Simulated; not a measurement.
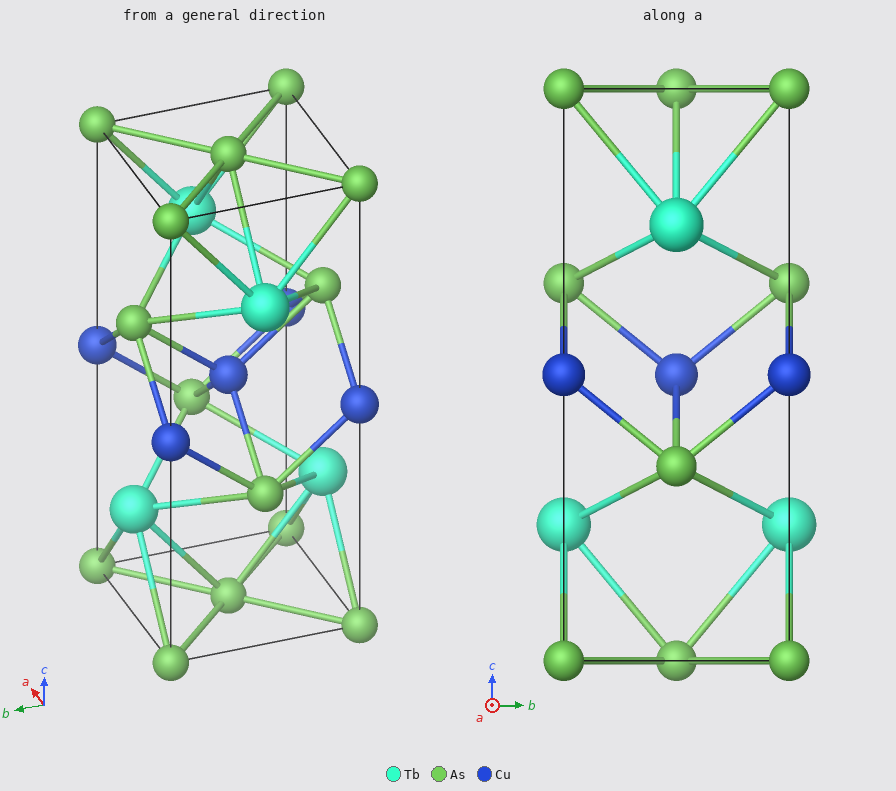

The image is a ball-and-stick drawing of a crystal, viewed from a general direction and along the a axis. The lines enclose the conventional unit cell; boundary atoms appear with their images.

Cell constants: a = 3.901 Å, b = 3.901 Å, c = 9.901 Å, α = 90.00°, β = 90.00°, γ = 90.00°.

Question: Formula?

Answer: TbCuAs2. The cell holds 2 Tb, 2 Cu, 4 As, counting shared atoms by their share.

Question: Give the space group.

Answer: P4/nmm (No. 129), with Tb on 2c, As on 2a, As on 2c and Cu on 2b.

The initial geometry was a measured structure from the Crystallography Open Database. Earlier steps of the study may have refined or changed the cell and positions. The program was used for an electronic-structure calculation on it.

The run behind this (8 atoms in its input) needed 92 s of wall time on 2 threads (processor not recorded). The program was a development build.
